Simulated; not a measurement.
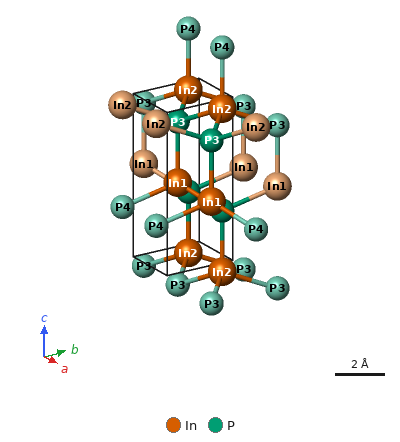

**Figure 1.** The starting structure (ball-and-stick view of the cell of the calculation, repeated 2 × 1 × 1, seen slightly off an axis; neighbours outside the cell are drawn fainter; atoms are numbered from 1 in the order of the input). An atom can appear more than once, as a periodic image.

**Run report: InP, geometry relaxation**

The run: geometry relaxation of InP (P6₃mc, 4 atoms in the cell). Method and program: DFT PBE+D3(BJ), scalar-relativistic, plane waves, PAW, PAW set soft_1, no spin polarisation.

The structure derives from a Materials Project entry. Figures and captions count atoms from 1; the log counts them from 0 in places.

### Output
```
Engine: dft, x86_64-unknown-linux-gnu
Pseudopotentials: kind: paw
Pseudopotential: In, paw, valence charge 13, recommended cutoff 420 eV (normal), [file]
Pseudopotential: P, paw, valence charge 5, recommended cutoff 420 eV (normal), [file]
Functional definition: PBE
  parameter kappa = 0.804
  parameter beta = 0.06672455060314922
  exchange = pbe_x(kappa = kappa, mu = beta*pi^2/3)
  correlation = pbe_c(beta = beta)
Crystal: 4 atoms, lattice volume = 102.912 Å³
Basis set: ecut = 420 eV, 1985 PW (Γ), exchange–correlation on 60×60×96 points (8 copies of the dense FFT grid, shifted against one another)
Bands: 22, of which v1, the nominal top of the filled ones, is band 18 counted from 1 (17 counted from 0)
Symmetry: 12 space group operations
Space group: P63mc (ITA 186), of the structure as read, at distance tolerance 4.7e-5 Å
k-points: 36 of 324 (time reversal used)
Non-local potential: In, projectors of the file, l = 0: 2, l = 1: 2, l = 2: 2, l = 3: 1
Non-local potential: P, projectors of the file, l = 0: 2, l = 1: 2, l = 2: 1
PAW form: soft (Blöchl's): semilocal exchange-correlation on the pseudo side does not see the compensation charge
PAW one-centre angular grid: In, 590 points (default); XC on 64 Gauss nodes
PAW one-centre angular grid: P, 110 points (default); XC on 64 Gauss nodes
Initial density: superposition of atomic densities (chi_scale 0.1, normalization cell, long waves kept (reshape's long-wave potential 0.00 eV rms))
Initial wavefunctions: pseudopotential atomic-orbital guess
Functional: x = pbe(κ = 0.804, μ = 0.2195149727645171), c = pbe(β = 0.06672455060314922)
SCF iter   1: F=—  HF=-12709.783592 eV  |F-HF|=—  |Δ(HF+E_count)|=         —  Δρ=3.42e-2  dr2=1.76e0  ethr=3.10e-3  ⟨swp⟩=7.3  Hψ=4468  notcnv=0
preconditioner: auto → Resta (q_TF=auto, 2.290 Å⁻¹)  ε∞=3.9  [insulator: Δε(μ)=0.936 eV  Ē_g=12.990 eV  σ=0.020 eV  W_gap=1.00  n_scr=22 (ndim 8)  ℏωp=22.0 eV  f_vac=0.000  D(μ)=0.00/eV (n_scr^D=0)  ε∞_Penn≈3.9]
SCF iter   2: F=—  HF=-12709.378022 eV  |F-HF|=—  |Δ(HF+E_count)|=   4.06e-1  Δρ=1.82e-2  dr2=3.58e-1  ethr=3.10e-3  ⟨swp⟩=2.4  Hψ=1386  notcnv=0
SCF iter   3: F=—  HF=-12709.330627 eV  |F-HF|=—  |Δ(HF+E_count)|=   4.74e-2  Δρ=4.30e-3  dr2=2.33e-2  ethr=9.95e-4  ⟨swp⟩=2.0  Hψ=1109  notcnv=0
SCF iter   4: F=—  HF=-12709.335623 eV  |F-HF|=—  |Δ(HF+E_count)|=   5.00e-3  Δρ=9.26e-4  dr2=1.61e-3  ethr=6.48e-5  ⟨swp⟩=3.1  Hψ=1335  notcnv=0
SCF iter   5: F=—  HF=-12709.337194 eV  |F-HF|=—  |Δ(HF+E_count)|=   1.57e-3  Δρ=4.27e-4  dr2=1.93e-4  ethr=4.47e-6  ⟨swp⟩=2.0  Hψ=1578  notcnv=0
SCF iter   6: F=—  HF=-12709.337539 eV  |F-HF|=—  |Δ(HF+E_count)|=   3.45e-4  Δρ=5.58e-5  dr2=3.64e-6  ethr=5.37e-7  ⟨swp⟩=3.0  Hψ=1640  notcnv=0
SCF iter   7: F=—  HF=-12709.337578 eV  |F-HF|=—  |Δ(HF+E_count)|=   3.93e-5  Δρ=1.11e-5  dr2=1.99e-7  ethr=1.01e-8  ⟨swp⟩=3.2  Hψ=1484  notcnv=0
SCF iter   8: F=-12709.337578 eV  HF=-12709.337578 eV  |F-HF|=1.54e-8  |Δ(HF+E_count)|=   5.82e-7  Δρ=2.52e-6  dr2=9.11e-9  ethr=2.78e-10  ⟨swp⟩=13.1  Hψ=6499  notcnv=0
SCF 1 converged in 8 iterations: F = -12709.337578 eV  dr2 = 9.11e-9
  greatest PAW one-centre occupation: 0.981 electrons in one spin orbital (limit 2), on the In atom at site 1 (counted from 0), in its partial waves of l = 2
relax step   1: F+E_penalty+E_count = -12709.33757846 eV  Δ(F+E_penalty+E_count) = +0.000e0 eV  max|allowed force component| = 3.873e-3 eV/Å  Δτ_max = 0.0000 Å  P = -0.346 GPa  Ω = 102.912 Å³  (8 SCF iters, dr2 threshold 1.00e-7 eV, accepted)
Crystal: 4 atoms, lattice volume = 102.232 Å³
Basis set: ecut = 420 eV, 1973 PW (Γ), exchange–correlation on 60×60×96 points (8 copies of the dense FFT grid, shifted against one another)
Initial density: handed on by an earlier stage of this run
Initial wavefunctions: those handed on with the density
iter 1 solved again at ethr=4.24e-7 eV; its pass at ethr=3.10e-3 eV (dr2=1.53e-4 eV) is discarded
SCF iter   1: F=—  HF=-12709.338257 eV  |F-HF|=—  |Δ(HF+E_count)|=         —  Δρ=3.03e-4  dr2=1.64e-4  ethr=4.24e-7  ⟨swp⟩=3.1  Hψ=5012  notcnv=0
preconditioner: auto → Resta (q_TF=auto, 2.293 Å⁻¹)  ε∞=3.8  [insulator: Δε(μ)=0.690 eV  Ē_g=13.241 eV  σ=0.020 eV  W_gap=1.00  n_scr=22 (ndim 8)  ℏωp=22.0 eV  f_vac=0.028  D(μ)=0.00/eV (n_scr^D=0)  ε∞_Penn≈3.8]
SCF iter   2: F=—  HF=-12709.338246 eV  |F-HF|=—  |Δ(HF+E_count)|=   1.08e-5  Δρ=1.45e-4  dr2=3.25e-5  ethr=4.24e-7  ⟨swp⟩=2.0  Hψ=998  notcnv=0
SCF iter   3: F=—  HF=-12709.338244 eV  |F-HF|=—  |Δ(HF+E_count)|=   1.42e-6  Δρ=4.19e-5  dr2=2.82e-6  ethr=9.03e-8  ⟨swp⟩=2.0  Hψ=1033  notcnv=0
SCF iter   4: F=-12709.338247 eV  HF=-12709.338246 eV  |F-HF|=1.65e-7  |Δ(HF+E_count)|=   1.90e-6  Δρ=1.38e-5  dr2=3.17e-7  ethr=9.32e-10  ⟨swp⟩=10.6  Hψ=7128  notcnv=0
SCF 2 converged in 4 iterations: F = -12709.338247 eV  dr2 = 3.17e-7
relax step   2: F+E_penalty+E_count = -12709.33824656 eV  Δ(F+E_penalty+E_count) = -6.681e-4 eV  max|allowed force component| = 5.322e-4 eV/Å  Δτ_max = 0.0012 Å  P = +0.079 GPa  Ω = 102.232 Å³  energy of the carried Pulay correction = +7.523e-5 eV  (4 SCF iters, dr2 threshold 3.36e-7 eV, accepted)
Crystal: 4 atoms, lattice volume = 102.357 Å³
iter 1 solved again at ethr=1.14e-8 eV; its pass at ethr=3.10e-3 eV (dr2=4.11e-6 eV) is discarded
SCF iter   1: F=—  HF=-12709.338239 eV  |F-HF|=—  |Δ(HF+E_count)|=         —  Δρ=5.64e-5  dr2=5.21e-6  ethr=1.14e-8  ⟨swp⟩=3.0  Hψ=4911  notcnv=0
preconditioner: auto → Resta (q_TF=auto, 2.292 Å⁻¹)  ε∞=3.8  [insulator: Δε(μ)=0.682 eV  Ē_g=13.239 eV  σ=0.020 eV  W_gap=1.00  n_scr=22 (ndim 8)  ℏωp=22.0 eV  f_vac=0.030  D(μ)=0.00/eV (n_scr^D=0)  ε∞_Penn≈3.8]
SCF iter   2: F=—  HF=-12709.338265 eV  |F-HF|=—  |Δ(HF+E_count)|=   2.58e-5  Δρ=2.59e-5  dr2=8.03e-7  ethr=1.14e-8  ⟨swp⟩=2.1  Hψ=1050  notcnv=0
SCF iter   3: F=—  HF=-12709.338265 eV  |F-HF|=—  |Δ(HF+E_count)|=   1.39e-7  Δρ=7.09e-6  dr2=5.15e-8  ethr=2.23e-9  ⟨swp⟩=2.0  Hψ=1039  notcnv=0
SCF iter   4: F=-12709.338265 eV  HF=-12709.338265 eV  |F-HF|=5.07e-10  |Δ(HF+E_count)|=   4.49e-9  Δρ=1.76e-6  dr2=4.83e-9  ethr=5.13e-11  ⟨swp⟩=10.1  Hψ=5728  notcnv=0
SCF 3 converged in 4 iterations: F = -12709.338265 eV  dr2 = 4.83e-9
  greatest PAW one-centre occupation: 0.981 electrons in one spin orbital (limit 2), on the In atom at site 0 (counted from 0), in its partial waves of l = 2
relax step   3: F+E_penalty+E_count = -12709.33826455 eV  Δ(F+E_penalty+E_count) = -1.799e-5 eV  max|allowed force component| = 8.018e-5 eV/Å  Δτ_max = 0.0002 Å  P = -0.001 GPa  Ω = 102.357 Å³  energy of the carried Pulay correction = +6.132e-5 eV  (4 SCF iters, dr2 threshold 1.85e-8 eV, accepted)
Initial wavefunctions: pseudopotential atomic-orbital guess (no wavefunctions were taken with the density)
iter 1 solved again at ethr=7.79e-7 eV; its pass at ethr=3.10e-3 eV (dr2=2.80e-4 eV) is discarded
SCF iter   1: F=—  HF=-12709.338181 eV  |F-HF|=—  |Δ(HF+E_count)|=         —  Δρ=5.91e-6  dr2=1.33e-8  ethr=7.79e-7  ⟨swp⟩=3.3  Hψ=6871  notcnv=0
eigensolver tolerance schedule: the retry pair's looser diagonalisation over-reported the residual by 21010.64 of it (diagonalisation noise at an unbounded share of the residual, at the tolerance the schedule requests for it); recorded, not acted on — ethr = c·dr2/N_el stays at c = 1.0e-1
preconditioner: auto → Resta (q_TF=auto, 2.292 Å⁻¹)  ε∞=3.8  [insulator: Δε(μ)=0.682 eV  Ē_g=13.238 eV  σ=0.020 eV  W_gap=1.00  n_scr=22 (ndim 8)  ℏωp=22.0 eV  f_vac=0.030  D(μ)=0.00/eV (n_scr^D=0)  ε∞_Penn≈3.8]
SCF iter   2: F=—  HF=-12709.338206 eV  |F-HF|=—  |Δ(HF+E_count)|=   2.53e-5  Δρ=2.85e-6  dr2=4.39e-9  ethr=3.71e-11  ⟨swp⟩=4.1  Hψ=2001  notcnv=0
SCF iter   3: F=—  HF=-12709.338206 eV  |F-HF|=—  |Δ(HF+E_count)|=   1.71e-9  Δρ=1.11e-6  dr2=8.88e-10  ethr=1.22e-11  ⟨swp⟩=2.0  Hψ=1087  notcnv=0
SCF iter   4: F=—  HF=-12709.338206 eV  |F-HF|=—  |Δ(HF+E_count)|=  5.93e-10  Δρ=2.09e-7  dr2=5.33e-11  ethr=2.47e-12  ⟨swp⟩=2.5  Hψ=1267  notcnv=0
SCF iter   5: F=-12709.338206 eV  HF=-12709.338206 eV  |F-HF|=7.28e-12  |Δ(HF+E_count)|=  7.28e-11  Δρ=2.54e-8  dr2=1.09e-12  ethr=1.00e-12  ⟨swp⟩=8.0  Hψ=4515  notcnv=0
SCF 4 converged in 5 iterations: F = -12709.338206 eV  dr2 = 1.09e-12
relax step   4: F+E_penalty+E_count = -12709.33820647 eV  Δ(F+E_penalty+E_count) = +5.808e-5 eV  max|allowed force component| = 8.110e-5 eV/Å  Δτ_max = 0.0000 Å  P = -0.001 GPa  Ω = 102.357 Å³  stress off target by 1.52e-3 GPa  SCF on the basis re-selected at this cell (its energy is not comparable with the rows above)  (5 SCF iters)
```

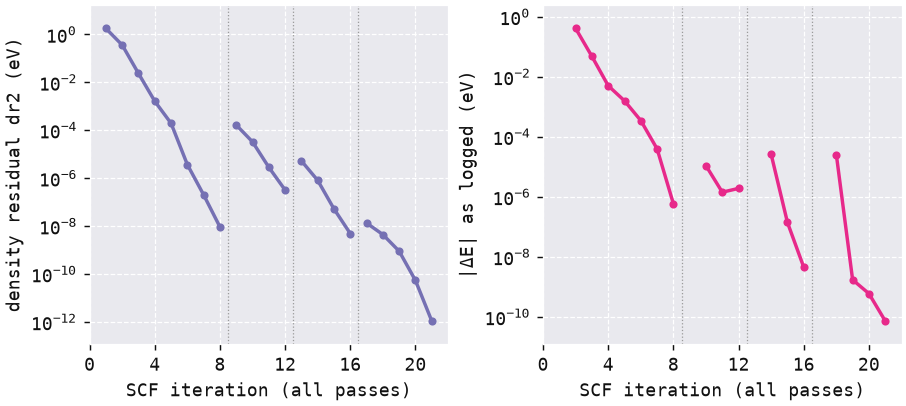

**Figure 2.** Convergence of the self-consistent field: density residual dr2 and size of the energy change against the SCF iteration. The dotted lines part the SCF passes of the relaxation: geometry steps, rejected trials and re-solves on a re-selected basis. The passes take 8, 4, 4 and 5 iterations.

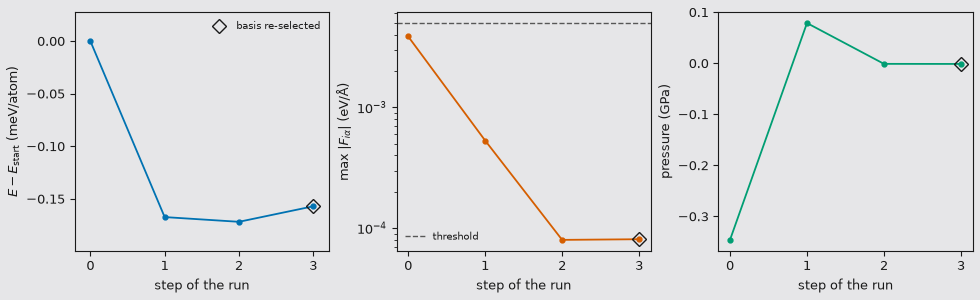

**Figure 3.** Progress of the relaxation, step by step (the first geometry is step 0 here and step 1 in the log). After 2 geometry steps the energy has fallen by 0.2 meV per atom. The largest force component goes from 0.0039 to under 0.0001 eV/Å. The pressure goes from −0.35 to 0.00 GPa. The atoms keep their places relative to the cell (all moves are under 0.005 Å). Cell: a = b 4.168 → 4.159 Å (−0.2 %), c 6.840 → 6.832 Å (−0.1 %). Volume −0.5 %. Among the contacts that change: In1–P3 2.562 → 2.558 Å, In1–P4 2.555 → 2.550 Å. The space group stays P6_3mc (No. 186). A last SCF at the same geometry on a re-selected plane-wave basis shifts the energy by +0.0 meV per atom. (Atoms are counted from 1 in the order of the input.)

```
basis re-selected at this cell: Δ(F+E_penalty+E_count) = +5.808e-5 eV, ΔP = -0.000 GPa vs the last step (what re-selecting the basis moved, of the pressure what is left beyond the Pulay correction that the steps carried, after the strain that the cell walked since its last selection, with what the two solves' SCF thresholds leave and, on support functions, any second-order correction that the steps lacked; it is no measure of the basis error at this ecutwfc). This SCF's stress stands 1.52e-3 GPa from its target on what of the cell is left free (relax.cell.stress_tol is 5.00e-2 GPa) and its largest allowed force component is 8.11e-5 eV/Å (relax.f_tol is 5.00e-3 eV/Å): within both
SCF converged after 5 iterations
Free energy (F): -12709.338206 eV
Harris-Foulkes:  -12709.338206 eV  (|F-HF|=7.28e-12)
Internal energy: -12709.338206 eV  (E = F + TS)
E sigma→0 (E₀):  -12709.338206 eV
Fermi energy:    7.207106 eV
--- Per-component energies (eV) ---
  E_band       = -109.107157
  E_kinetic    = 574.638444
  E_local      = -2687.064638  (includes V_loc(G=0)·N_el)
  E_nonlocal   = 719.253633
  E_hartree    = 1078.113809
  E_xc         = -430.571675
  E_vxc        = -299.486411  (∫ρ·V_xc dr)
  E_paw        = -9536.993422  (= ΣΔE_a)
  E_vpaw       = -572.676136  (= ΣTr[D̂ρ^β])
  E_aug_tail   = 0.000292  (compensation charges beyond the density's cutoff)
  E_ewald      = -2425.484523
  E_disp       = -1.230126  (pairwise vdW)
  E_smearing   = -0.000000  (= −TS)
  E_closure    = -0.000000  (closes the sum)
  Σ components = -12709.338206   (vs F -12709.338206, Δ=0.00e0)
--- Forces (eV/Å), atoms counted from 1 ---
  atom   1  In    -0.00000000    -0.00000000     0.00008108
  atom   2  In    -0.00000000     0.00000000     0.00008108
  atom   3  P      0.00000000    -0.00000000    -0.00008111
  atom   4  P     -0.00000000     0.00000000    -0.00008111
  max |Σ_I F_I| component: 6.11e-8 eV/Å
--- Stress (GPa, compression-positive) ---
       -0.001524       0.000000      -0.000000
        0.000000      -0.001524       0.000000
       -0.000000      -0.000000      -0.000768
  P = ⅓ Tr σ = -0.0013 GPa (-0.013 kbar)
--- Band table (eV; the first three rows and the last of 36) ---
  k-point 0: bands = ["-7.4459", "-7.3326", "-7.3263", "-7.3263", "-7.3049", "-7.3049", "-7.2045", "-7.2045", "-7.1723", "-7.1723", "-4.5923", "-2.9175", "1.1683", "5.8573", "5.8573", "6.7539", "6.8658", "6.8658", "7.5480", "8.0846", "10.8230", "10.8230"]
  k-point 1: bands = ["-7.4297", "-7.3497", "-7.3239", "-7.3239", "-7.3087", "-7.3087", "-7.1991", "-7.1991", "-7.1764", "-7.1764", "-4.4198", "-3.2863", "1.8465", "5.2324", "5.9824", "5.9824", "6.6892", "6.6892", "8.2437", "8.6343", "10.9793", "10.9793"]
  k-point 2: bands = ["-7.3901", "-7.3901", "-7.3170", "-7.3170", "-7.3170", "-7.3170", "-7.1871", "-7.1871", "-7.1871", "-7.1871", "-3.9357", "-3.9357", "3.3880", "3.3880", "6.3110", "6.3110", "6.3110", "6.3110", "8.6512", "8.6512", "11.4140", "11.4140"]
  k-point 35: bands = ["-7.4683", "-7.4683", "-7.2741", "-7.2741", "-7.2681", "-7.2681", "-7.1935", "-7.1935", "-7.1898", "-7.1898", "-2.4016", "-2.4016", "1.2377", "1.2377", "3.6734", "3.6734", "5.4257", "5.4257", "9.3875", "9.3875", "11.5250", "11.5250"]
--- Relaxed structure (3 steps of the walk, 3 accepted, 1 SCFs on fresh bases) ---
  F+E_penalty+E_count = -12709.33820647 eV   max|allowed force component| = 8.110e-5 eV/Å   (the final SCF, on the basis selected at the relaxed cell)
  cell:  # Å, volume = 102.3569 Å³
    - [4.159186277392711, -2.880573247691284e-11, 0.0]
    - [-2.0795931386714086, 3.6019609753081214, 0.0]
    - [9.37029307533017e-35, 1.874058615066034e-34, 6.832345340032634]
  atoms:
    - { symbol: In, position: [0.6666666666666665, 0.3333333333333333, 0.5003340764917342] }
    - { symbol: In, position: [0.3333333333333332, 0.6666666666666666, 0.00033407649173417485] }
    - { symbol: P, position: [0.6666666666666665, 0.3333333333333333, 0.874666923508266] }
    - { symbol: P, position: [0.3333333333333332, 0.6666666666666666, 0.3746669235082659] }
```

### Trajectory as extended XYZ (Å, eV, eV/Å), 4 frames, from step=1 to step=4
```
4
Lattice="4.1681 0.0000 0.0000 -2.0841 3.6097 0.0000 0.0000 0.0000 6.8400" Properties=species:S:1:pos:R:3:forces:R:3 step=1 energy=-12709.33758 pressure_GPa=-0.35
In    2.0841    1.2032    3.4213    0.0000   0.0000   0.0039
In    0.0000    2.4065    0.0013    0.0000   0.0000   0.0039
P     2.0841    1.2032    5.9837    0.0000   0.0000  -0.0039
P     0.0000    2.4065    2.5637    0.0000   0.0000  -0.0039
4
Lattice="4.1571 0.0000 0.0000 -2.0785 3.6001 0.0000 0.0000 0.0000 6.8310" Properties=species:S:1:pos:R:3:forces:R:3 step=2 energy=-12709.33825 pressure_GPa=0.08
In    2.0785    1.2000    3.4180    0.0000   0.0000  -0.0005
In    0.0000    2.4001    0.0025    0.0000   0.0000  -0.0005
P     2.0785    1.2000    5.9746    0.0000   0.0000   0.0005
P     0.0000    2.4001    2.5591    0.0000   0.0000   0.0005
4
Lattice="4.1592 0.0000 0.0000 -2.0796 3.6020 0.0000 0.0000 0.0000 6.8323" Properties=species:S:1:pos:R:3:forces:R:3 step=3 energy=-12709.33827 pressure_GPa=-0.00
In    2.0796    1.2007    3.4185    0.0000   0.0000   0.0001
In    0.0000    2.4013    0.0023    0.0000   0.0000   0.0001
P     2.0796    1.2007    5.9760    0.0000   0.0000  -0.0001
P     0.0000    2.4013    2.5599    0.0000   0.0000  -0.0001
4
Lattice="4.1592 0.0000 0.0000 -2.0796 3.6020 0.0000 0.0000 0.0000 6.8323" Properties=species:S:1:pos:R:3:forces:R:3 step=4 energy=-12709.33821 pressure_GPa=-0.00
In    2.0796    1.2007    3.4185    0.0000   0.0000   0.0001
In    0.0000    2.4013    0.0023    0.0000   0.0000   0.0001
P     2.0796    1.2007    5.9760    0.0000   0.0000  -0.0001
P     0.0000    2.4013    2.5599    0.0000   0.0000  -0.0001
```

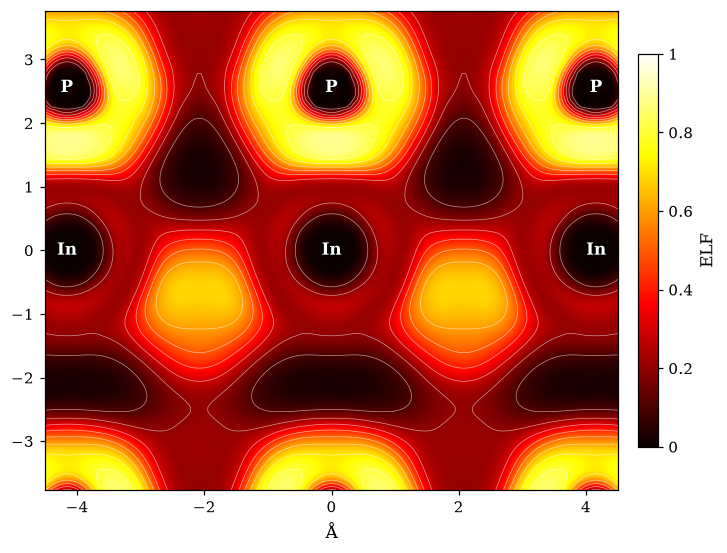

**Figure 4.** Electron localisation function on the (010) plane of the conventional cell. The section cuts through In and P sites. In–P (2.56 Å): the ELF is about 0.55 at the midpoint. The fields are those of the smooth PAW valence density.

This output came from the following input.

### Input file
```yaml
crystal:
  lattice:
    - [4.1681106533, 0.0, 0.0]
    - [-2.0840553266, 3.6096897115, 0.0]
    - [0.0, 0.0, 6.83999007]
  atoms:
    - { symbol: In, position: [0.66666667, 0.33333333, 0.50019625] }
    - { symbol: In, position: [0.33333333, 0.66666667, 0.00019625] }
    - { symbol: P, position: [0.66666667, 0.33333333, 0.87480475] }
    - { symbol: P, position: [0.33333333, 0.66666667, 0.37480475] }
basis:
  ecutwfc: 420
kpoints:
  mp_grid: { grid: [9, 9, 4] }
hamiltonian:
  xc: pbe
  pseudopotentials: { kind: paw, paw: { folder: soft_1 } }
  dispersion: d3bj
scf:
  occupations: { method: gaussian, width: 0.02 }
output:
  forces: true
  stress: true
  eigenvalues: true
  write_density: true
  write_potential: true
  elf: true
  volumetric_format: npy
relax:
  adjacent_minimum: "off"
  f_tol: 0.005
  max_steps: 80
  cell: { stress_tol: 0.05 }
```

Run as:
```bash
dft run input.yaml --threads 1 --pin off --max-ram 3072MiB --backend cpu --events-out ev --progress --plain --runs-dir out
```

### Key numbers

```csv
quantity,value
outcome,converged
space group (tolerance 0.01 Å),P6₃mc (186)
electrons treated,36
free energy,−12709.3382 eV
Fermi energy,7.207 eV
gap on the k-point mesh,0.68 eV
pressure,0.00 GPa
final volume,102.36 Å³
largest force (length of the vector) at the end,under 0.001 eV/Å
final cell,"a = 4.159 Å, b = 4.159 Å, c = 6.832 Å, α = 90.00°, β = 90.00°, γ = 120.00°"
hardware,"1 thread of Intel Xeon @ 2.90GHz (Ice Lake), 32 GiB of memory available, shared host"
wall time,41 s
peak memory,0.41 GiB
```
